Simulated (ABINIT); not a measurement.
## Phonon bands calculation, with input and output: YS (part 2 of 4)

The same run, continued: YS (2 atoms in the cell); Kohn-Sham DFT of a periodic cell, LDA, PseudoDojo NC SR LDA v0.4.1 standard, no spin polarisation (ABINIT 10.8.3); cutoff 979.61 eV, 4×4×4 k-mesh, fermi-dirac of 0.05 eV. The structure derives from an entry of the Crystallography Open Database.

Geometry of the input (Å; fractional positions):
```
0.0000  2.7083  2.7083
2.7083  0.0000  2.7083
2.7083  2.7083  0.0000
Y  0.5000  0.5000  0.5000
S  0.0000  0.0000  0.0000
```

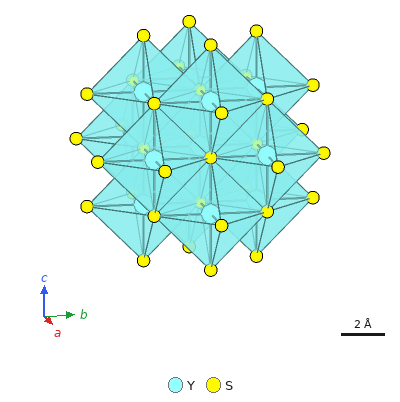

Fig. 1: The structure as given in the input (polyhedral view of the cell 4 times as large as that of the calculation, set on its symmetry axes, seen slightly off an axis; polyhedra are completed across the faces of the cell). An atom can appear more than once, as a periodic image.

Log, continued
```
================================================================================
== DATASET  2 ==================================================================

--- !DatasetInfo
iteration_state: {dtset: 2, }
dimensions: {natom: 2, nkpt: 128, mband: 17, nsppol: 1, nspinor: 1, nspden: 1, mpw: 2778, }
cutoff_energies: {ecut:  36.0, pawecutdg:  -1.0, }
electrons: {nelect:   1.70000000E+01, charge:   0.00000000E+00, occopt:   3.00000000E+00, tsmear:   1.83747000E-03, }
meta: {optdriver: 1, rfphon: 1, }
...

 mkfilename : getwfk/=0, take file _WFK from output of DATASET   1.

 Exchange-correlation functional for the present dataset will be:
  LDA: Perdew-Wang 92 LSD fit to Ceperley-Alder data - ixc=7
  J.P.Perdew and Y.Wang, PRB 45, 13244 (1992)

 Real(R)+Recip(G) space primitive vectors, cartesian coordinates (Bohr,Bohr^-1):
 R(1)=  0.0000000  5.1179689  5.1179689  G(1)= -0.0976950  0.0976950  0.0976950
 R(2)=  5.1179689  0.0000000  5.1179689  G(2)=  0.0976950 -0.0976950  0.0976950
 R(3)=  5.1179689  5.1179689  0.0000000  G(3)=  0.0976950  0.0976950 -0.0976950
 Unit cell volume ucvol=  2.6811612E+02 bohr^3
 Angles (23,13,12)=  6.00000000E+01  6.00000000E+01  6.00000000E+01 degrees
 setup1 : take into account q-point for computing boxcut.

 getcut: wavevector=  0.0000  0.0000  0.0000  ngfft=  40  40  40
         ecut(hartree)=     36.000   => boxcut(ratio)=   2.04612
--------------------------------------------------------------------------------

 ==>  initialize data related to q vector <==

 The list of irreducible perturbations for this q vector is:
    1)    idir= 1    ipert=   1
    2)    idir= 1    ipert=   2

================================================================================

 The perturbation idir=   2  ipert=   1 is
 symmetric of a previously calculated perturbation.
 So, its SCF calculation is not needed.

 The perturbation idir=   3  ipert=   1 is
 symmetric of a previously calculated perturbation.
 So, its SCF calculation is not needed.

 The perturbation idir=   2  ipert=   2 is
 symmetric of a previously calculated perturbation.
 So, its SCF calculation is not needed.

 The perturbation idir=   3  ipert=   2 is
 symmetric of a previously calculated perturbation.
 So, its SCF calculation is not needed.

--------------------------------------------------------------------------------
 Perturbation wavevector (in red.coord.)   0.000000  0.000000  0.000000
 Perturbation : displacement of atom   1   along direction   1
 Found     4 symmetries that leave the perturbation invariant.
 symkpt : the number of k-points, thanks to the symmetries,
 is reduced to    40 .

--------------------------------------------------------------------------------

--------------------------------------------------------------------------------

 dfpt_looppert : total number of electrons, from k and k+q
  fully or partially occupied states are    1.700000E+01 and    1.700000E+01.
 Initialisation of the first-order wave-functions :
  ireadwf=   0

--- !BeginCycle
iteration_state: {dtset: 2, }
solver: {iscf: 7, nstep: 80, nline: 4, wfoptalg: 0, }
tolerances: {tolvrs: 1.00E-10, }
...

     iter   2DEtotal(Ha)        deltaE(Ha) residm    vres2
-ETOT  1   5.0631634342618     -1.741E+03 7.684E+00 9.631E+02
 ETOT  2   4.4098610385657     -6.533E-01 1.183E-01 4.820E+01
 ETOT  3   4.3918141541449     -1.805E-02 5.019E-03 1.387E+00
 ETOT  4   4.3915177831419     -2.964E-04 4.918E-04 9.756E-03
 ETOT  5   4.3915134191376     -4.364E-06 3.641E-05 4.671E-04
 ETOT  6   4.3915132703795     -1.488E-07 3.488E-06 4.035E-06
 ETOT  7   4.3915132687176     -1.662E-09 2.943E-07 9.912E-08
 ETOT  8   4.3915132686844     -3.320E-11 2.899E-08 3.082E-10
 ETOT  9   4.3915132687074      2.296E-11 2.458E-09 2.697E-12

 At SCF step    9       vres2   =  2.70E-12 < tolvrs=  1.00E-10 =>converged.
================================================================================

 ----iterations are completed or convergence reached----

 Mean square residual over all n,k,spin=   80.337E-13; max=  24.576E-10

 2DEtotal=    0.4391513269E+01 Ha. Also 2DEtotal=    0.119499163759E+03 eV
    (2DErelax=   -1.7414429510E+03 Ha. 2DEnonrelax=    1.7458344643E+03 Ha)
    (  non-var. 2DEtotal :    4.3915137333E+00 Ha)

--------------------------------------------------------------------------------
 Perturbation wavevector (in red.coord.)   0.000000  0.000000  0.000000
 Perturbation : displacement of atom   2   along direction   1
 Found     4 symmetries that leave the perturbation invariant.
 symkpt : the number of k-points, thanks to the symmetries,
 is reduced to    40 .

--------------------------------------------------------------------------------

--------------------------------------------------------------------------------

 dfpt_looppert : total number of electrons, from k and k+q
  fully or partially occupied states are    1.700000E+01 and    1.700000E+01.
 Initialisation of the first-order wave-functions :
  ireadwf=   0

--- !BeginCycle
iteration_state: {dtset: 2, }
solver: {iscf: 7, nstep: 80, nline: 4, wfoptalg: 0, }
tolerances: {tolvrs: 1.00E-10, }
...

     iter   2DEtotal(Ha)        deltaE(Ha) residm    vres2
-ETOT  1   5.0711784477616     -3.687E+02 3.447E+00 2.395E+03
 ETOT  2   4.4089060433148     -6.623E-01 2.633E-02 3.979E+01
 ETOT  3   4.3925210250776     -1.639E-02 3.451E-03 4.017E+00
 ETOT  4   4.3915320126659     -9.890E-04 8.580E-05 1.647E-02
 ETOT  5   4.3915262552009     -5.757E-06 1.125E-05 6.647E-04
 ETOT  6   4.3915259651548     -2.900E-07 6.057E-07 7.002E-06
 ETOT  7   4.3915259632545     -1.900E-09 6.892E-08 6.955E-08
 ETOT  8   4.3915259632433     -1.114E-11 4.019E-09 3.696E-10
 ETOT  9   4.3915259632461      2.785E-12 4.524E-10 6.023E-12

 At SCF step    9       vres2   =  6.02E-12 < tolvrs=  1.00E-10 =>converged.
================================================================================

 ----iterations are completed or convergence reached----

 Mean square residual over all n,k,spin=   96.121E-14; max=  45.239E-11

 2DEtotal=    0.4391525963E+01 Ha. Also 2DEtotal=    0.119499509195E+03 eV
    (2DErelax=   -3.6942373231E+02 Ha. 2DEnonrelax=    3.7381525827E+02 Ha)
    (  non-var. 2DEtotal :    4.3915256808E+00 Ha)

================================================================================

 ---- first-order wavefunction calculations are completed ----

 ==> Compute Derivative Database <==

  Dynamical matrix, in cartesian coordinates,
   if specified in the inputs, asr has been imposed
     j1       j2             matrix element
  dir pert dir pert     real part    imaginary part

   1    1   1    1         0.0838281031         0.0000000000
   1    1   1    2        -0.0838281031         0.0000000000

   2    1   2    1         0.0838281031         0.0000000000
   2    1   2    2        -0.0838281031         0.0000000000

   3    1   3    1         0.0838281031         0.0000000000
   3    1   3    2        -0.0838281031         0.0000000000

   1    2   1    1        -0.0838281122         0.0000000000
   1    2   1    2         0.0838281122         0.0000000000

   2    2   2    1        -0.0838281122         0.0000000000
   2    2   2    2         0.0838281122         0.0000000000

   3    2   3    1        -0.0838281122         0.0000000000
   3    2   3    2         0.0838281122         0.0000000000

  Phonon wavevector (reduced coordinates) :  0.00000  0.00000  0.00000
 Phonon energies in Hartree :
   0.000000E+00  0.000000E+00  0.000000E+00  1.396913E-03  1.396913E-03
   1.396913E-03
 Phonon frequencies in cm-1    :
   0.000000E+00  0.000000E+00  0.000000E+00  3.065870E+02  3.065870E+02
   3.065870E+02

================================================================================
== DATASET  3 ==================================================================

--- !DatasetInfo
iteration_state: {dtset: 3, }
dimensions: {natom: 2, nkpt: 256, mband: 17, nsppol: 1, nspinor: 1, nspden: 1, mpw: 2778, }
cutoff_energies: {ecut:  36.0, pawecutdg:  -1.0, }
electrons: {nelect:   1.70000000E+01, charge:   0.00000000E+00, occopt:   3.00000000E+00, tsmear:   1.83747000E-03, }
meta: {optdriver: 1, rfphon: 1, }
...

 mkfilename : getwfk/=0, take file _WFK from output of DATASET   1.

 Exchange-correlation functional for the present dataset will be:
  LDA: Perdew-Wang 92 LSD fit to Ceperley-Alder data - ixc=7
  J.P.Perdew and Y.Wang, PRB 45, 13244 (1992)

 Real(R)+Recip(G) space primitive vectors, cartesian coordinates (Bohr,Bohr^-1):
 R(1)=  0.0000000  5.1179689  5.1179689  G(1)= -0.0976950  0.0976950  0.0976950
 R(2)=  5.1179689  0.0000000  5.1179689  G(2)=  0.0976950 -0.0976950  0.0976950
 R(3)=  5.1179689  5.1179689  0.0000000  G(3)=  0.0976950  0.0976950 -0.0976950
 Unit cell volume ucvol=  2.6811612E+02 bohr^3
 Angles (23,13,12)=  6.00000000E+01  6.00000000E+01  6.00000000E+01 degrees
 setup1 : take into account q-point for computing boxcut.

 getcut: wavevector=  0.5000  0.0000  0.0000  ngfft=  40  40  40
         ecut(hartree)=     36.000   => boxcut(ratio)=   1.99529

--- Pseudopotential description ------------------------------------------------
- pspini: atom type   1  psp file is ./Y.upf
  39.00000  11.00000  180309                  znucl, zion, pspdat
12 -1012 2 -1 1724                            pspcod,pspxc,lmax,lloc,mmax
     nproj     2     2     2

- pspini: atom type   2  psp file is ./S.upf
  16.00000   6.00000  180309                  znucl, zion, pspdat
12 -1012 2 -1 1132                            pspcod,pspxc,lmax,lloc,mmax
     nproj     2     2     2

--------------------------------------------------------------------------------

 ==>  initialize data related to q vector <==

 The list of irreducible perturbations for this q vector is:
    1)    idir= 1    ipert=   1
    2)    idir= 2    ipert=   1
    3)    idir= 1    ipert=   2
    4)    idir= 2    ipert=   2

================================================================================

 The perturbation idir=   3  ipert=   1 is
 symmetric of a previously calculated perturbation.
 So, its SCF calculation is not needed.

 The perturbation idir=   3  ipert=   2 is
 symmetric of a previously calculated perturbation.
 So, its SCF calculation is not needed.

--------------------------------------------------------------------------------
 Perturbation wavevector (in red.coord.)   0.500000  0.000000  0.000000
 Perturbation : displacement of atom   1   along direction   1
 Found     2 symmetries that leave the perturbation invariant.
 symkpt : the number of k-points, thanks to the symmetries,
 is reduced to   144 .

--------------------------------------------------------------------------------

--------------------------------------------------------------------------------

 dfpt_looppert : total number of electrons, from k and k+q
  fully or partially occupied states are    1.700000E+01 and    1.700000E+01.
 Initialisation of the first-order wave-functions :
  ireadwf=   0

--- !BeginCycle
iteration_state: {dtset: 3, }
solver: {iscf: 7, nstep: 80, nline: 4, wfoptalg: 0, }
tolerances: {tolvrs: 1.00E-10, }
...

     iter   2DEtotal(Ha)        deltaE(Ha) residm    vres2
-ETOT  1   10.171931741820     -1.920E+03 6.870E+00 1.376E+05
 ETOT  2 -0.80511339550110     -1.098E+01 1.539E-01 8.420E+02
 ETOT  3 -0.96642735089601     -1.613E-01 8.452E-03 4.269E+02
 ETOT  4  -1.0078653143841     -4.144E-02 2.004E-03 8.942E-01
 ETOT  5  -1.0080498925542     -1.846E-04 1.262E-04 1.057E-01
 ETOT  6  -1.0080690896347     -1.920E-05 1.422E-05 2.222E-03
 ETOT  7  -1.0080693554875     -2.659E-07 1.644E-06 5.477E-06
 ETOT  8  -1.0080693561658     -6.783E-10 1.196E-07 1.259E-07
 ETOT  9  -1.0080693562385     -7.276E-11 1.944E-08 3.317E-09
 ETOT 10  -1.0080693562644     -2.592E-11 1.319E-09 1.324E-10
 ETOT 11  -1.0080693562374      2.706E-11 2.278E-10 1.201E-12

 At SCF step   11       vres2   =  1.20E-12 < tolvrs=  1.00E-10 =>converged.
================================================================================

 ----iterations are completed or convergence reached----

 Mean square residual over all n,k,spin=   58.442E-14; max=  22.784E-11

 2DEtotal=   -0.1008069356E+01 Ha. Also 2DEtotal=   -0.274309646153E+02 eV
    (2DErelax=   -1.9313447171E+03 Ha. 2DEnonrelax=    1.9303366478E+03 Ha)
    (  non-var. 2DEtotal :   -1.0080693495E+00 Ha)

--------------------------------------------------------------------------------
 Perturbation wavevector (in red.coord.)   0.500000  0.000000  0.000000
 Perturbation : displacement of atom   1   along direction   2
 The set of symmetries contains only one element for this perturbation.
 symkpt : not enough symmetry to change the number of k points.

--------------------------------------------------------------------------------

--------------------------------------------------------------------------------

 dfpt_looppert : total number of electrons, from k and k+q
  fully or partially occupied states are    1.700000E+01 and    1.700000E+01.
 Initialisation of the first-order wave-functions :
  ireadwf=   0

--- !BeginCycle
iteration_state: {dtset: 3, }
solver: {iscf: 7, nstep: 80, nline: 4, wfoptalg: 0, }
tolerances: {tolvrs: 1.00E-10, }
...

     iter   2DEtotal(Ha)        deltaE(Ha) residm    vres2
-ETOT  1   4.0191564043978     -1.755E+03 7.719E+00 1.135E+03
 ETOT  2   3.3545401330396     -6.646E-01 1.109E-01 1.342E+01
 ETOT  3   3.3504707371726     -4.069E-03 2.031E-03 3.031E+00
 ETOT  4   3.3496840350995     -7.867E-04 3.503E-04 3.154E-02
 ETOT  5   3.3496767660795     -7.269E-06 2.417E-05 2.277E-04
 ETOT  6   3.3496767209651     -4.511E-08 4.217E-06 7.298E-07
 ETOT  7   3.3496767208426     -1.226E-10 3.688E-07 8.302E-09
 ETOT  8   3.3496767208262     -1.637E-11 6.537E-08 6.675E-11

 At SCF step    8       vres2   =  6.68E-11 < tolvrs=  1.00E-10 =>converged.
================================================================================

 ----iterations are completed or convergence reached----

 Mean square residual over all n,k,spin=   16.131E-11; max=  65.375E-09

 2DEtotal=    0.3349676721E+01 Ha. Also 2DEtotal=    0.911493470496E+02 eV
    (2DErelax=   -1.7560469637E+03 Ha. 2DEnonrelax=    1.7593966404E+03 Ha)
    (  non-var. 2DEtotal :    3.3496770334E+00 Ha)

--------------------------------------------------------------------------------
 Perturbation wavevector (in red.coord.)   0.500000  0.000000  0.000000
 Perturbation : displacement of atom   2   along direction   1
 Found     2 symmetries that leave the perturbation invariant.
 symkpt : the number of k-points, thanks to the symmetries,
 is reduced to   144 .

--------------------------------------------------------------------------------

--------------------------------------------------------------------------------

 dfpt_looppert : total number of electrons, from k and k+q
  fully or partially occupied states are    1.700000E+01 and    1.700000E+01.
 Initialisation of the first-order wave-functions :
  ireadwf=   0

--- !BeginCycle
iteration_state: {dtset: 3, }
solver: {iscf: 7, nstep: 80, nline: 4, wfoptalg: 0, }
tolerances: {tolvrs: 1.00E-10, }
...

     iter   2DEtotal(Ha)        deltaE(Ha) residm    vres2
-ETOT  1   9.8607761757121     -4.188E+02 4.002E+00 5.083E+04
 ETOT  2   7.1047691020890     -2.756E+00 1.319E-01 2.029E+04
 ETOT  3   5.1401533358052     -1.965E+00 5.814E-03 2.410E+02
 ETOT  4   5.1168156289752     -2.334E-02 2.994E-04 1.113E+00
 ETOT  5   5.1166133309984     -2.023E-04 5.294E-05 2.191E-02
 ETOT  6   5.1166079059318     -5.425E-06 2.326E-06 1.129E-04
 ETOT  7   5.1166078876672     -1.826E-08 2.428E-07 1.592E-05
 ETOT  8   5.1166078860849     -1.582E-09 2.842E-08 1.279E-07
 ETOT  9   5.1166078860568     -2.808E-11 2.042E-09 8.852E-10
 ETOT 10   5.1166078860536     -3.183E-12 3.606E-10 4.857E-11
```

Time and hardware: the ABINIT run behind this took 5.6 min (wall time) on 4 MPI ranks of Arm Neoverse V2. The host was shared, so the time is rough.
